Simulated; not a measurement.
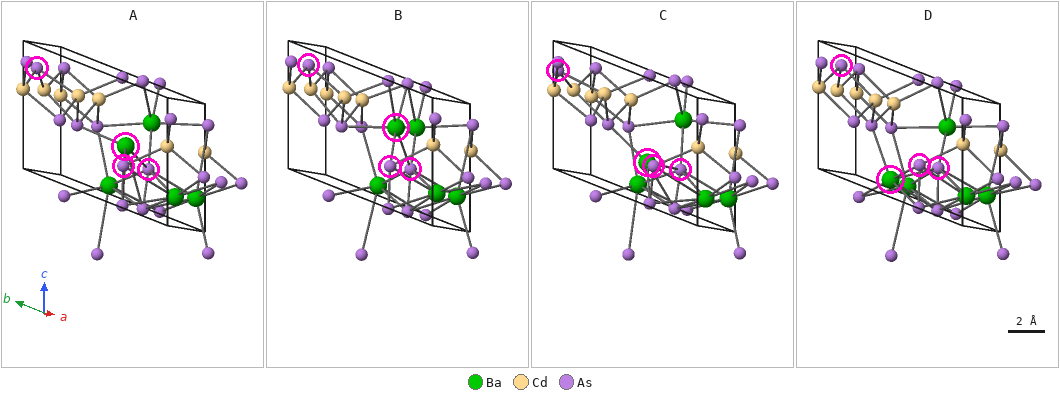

4 geometries from a converged minimum-energy path of a defect cell of composition Ba₅Cd₄As₈ with a Ba vacancy (17 atoms in the cell), shuffled. Style: ball-and-stick. Shown: the simulation cell (origin moved), from a free direction. The atoms that move most are ringed. Bonds to atoms that aren't drawn are left out.

Theory: DFT, PAW plane waves, PBE. Set-up: plane-wave cutoff 420 eV; k-point mesh 2 × 2 × 2; Fermi-Dirac smearing 0.05 eV; 3 movable images; climbing image; force threshold 0.1 eV/Å; iteration limit 40.

Question: Which of them lies highest in energy?

Answer: A. In order along the path, whose images run from 0 to 4: B (image 0, 0.00 eV), A (image 1, +0.37 eV), C (image 2, +0.33 eV), D (image 4, −0.54 eV). A Ba atom travels furthest, 3.58 Å from end to end, roughly along [0 1 −2], on a path that bends up to 0.47 Å away from the straight line. At the highest image its nearest neighbour (As) is 3.06 Å away, against 3.16 Å at the start, and the surrounding atoms stand up to 0.62 Å off the mean of their end positions.

Limits of the set-up: the periodic images lie only 7.2 Å apart, so the values are limited by the cell's size.

The run behind this (17 atoms in its input) took 8.1 min on 4 threads of Arm Neoverse V2, with a peak memory of 3.1 GiB. Command: `dft run input.yaml --threads 4 --pin off --max-ram 8192MiB --backend cpu --events-out ev --progress --plain --runs-dir out`. The host was shared, so the time is rough. The program was a development build.
